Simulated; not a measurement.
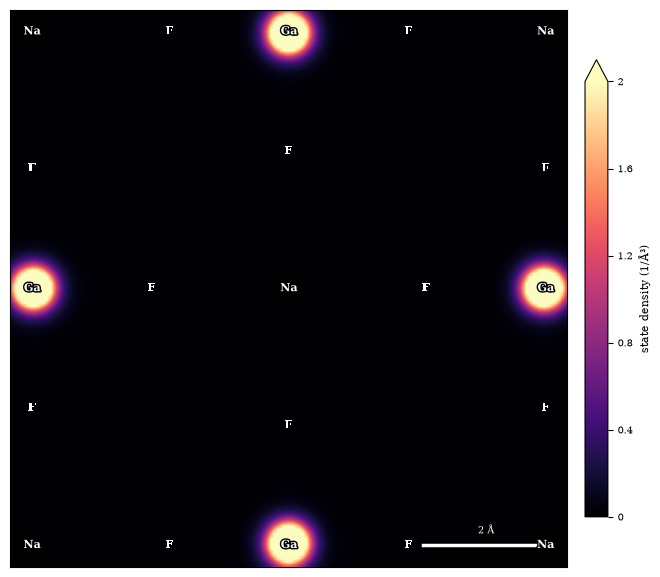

*Na₃GaF₆. Density of the Kohn–Sham states from −10.86 to −10.74 eV about the valence-band maximum (a separate group of bands), scaled to one electron a cell: a map on the (100) plane of the conventional cell.*

Space group Fm-3m. The cell comes from a database of computed structures, not from a measurement.

These are results of an electronic-structure code, DFT PBE, scalar-relativistic, plane waves, PAW, not measurements.

The plotted fields are those of the smooth pseudo-waves, so they aren't physical inside the PAW spheres.

The calculation's input:

```
crystal:
  lattice:
    - [0.0, 4.097236, 4.097236]
    - [4.097236, 0.0, 4.097236]
    - [4.097236, 4.097236, 0.0]
  atoms:
    - { symbol: Na, position: [0.75, 0.75, 0.75] }
    - { symbol: Na, position: [0.25, 0.25, 0.25] }
    - { symbol: Na, position: [0.5, 0.5, 0.5] }
    - { symbol: Ga, position: [0.0, 0.0, 0.0] }
    - { symbol: F, position: [0.767021, 0.232979, 0.232979] }
    - { symbol: F, position: [0.232979, 0.232979, 0.767021] }
    - { symbol: F, position: [0.232979, 0.767021, 0.767021] }
    - { symbol: F, position: [0.232979, 0.767021, 0.232979] }
    - { symbol: F, position: [0.767021, 0.232979, 0.767021] }
    - { symbol: F, position: [0.767021, 0.767021, 0.232979] }
basis:
  ecutwfc: 420
  fft_grid_basis: typed
kpoints:
  mp_grid: { grid: [6, 6, 6] }
hamiltonian:
  xc: pbe
scf:
  occupations: { method: gaussian, width: 0.05 }
  n_extra_bands: 10
output:
  forces: true
  stress: false
  eigenvalues: true
  bader: false
  write_density: false
  volumetric_format: npy
  band_densities:
    - { e_range: [-3.28, -2.67] }
    - { e_range: [2.67, 3.28] }
    - { e_range: [-4.62, -2.65] }
    - { e_range: [-5.66, -5.01] }
    - { e_range: [-7.52, -7.05] }
    - { e_range: [-13.54, -13.42] }
  dos:
    e_range: [-30, 8]
    de: 0.02
    method: { smearing: { sigma: 0.03, scheme: gaussian } }
    projected: { site_lists: { F: [F], Ga: [Ga], Na: [Na] } }
checkpoint:
  read: start.run
  write: ck
  compress: false
  write_wavefunctions: false
  write_every: 100000
```

Launched as:

```sh
dft run input.yaml --threads 2 --pin off --max-ram 4096MiB --backend cpu --events-out ev --progress --plain --runs-dir out
```

The picture shows the conventional cell (a = 8.19 Å, b = 8.19 Å, c = 8.19 Å, α = 90.00°, β = 90.00°, γ = 90.00°).

Q: Describe these states.

A: Projected on a minimal set of atomic orbitals (Löwdin), they are Ga 3d (over 95 %). In space (atomic cells sized by Bader volumes) the density divides as Ga about 90 %, F about 10 % and Na little. It nearly vanishes midway along the shortest F–Na contact. The group holds 10 electrons when full, in the cell of the calculation (10 atoms). Little of the density lies between the atoms' surroundings.

The run took 2.4 s on 2 threads of Arm Neoverse V2, on a shared host, peak memory 0.43 GiB.
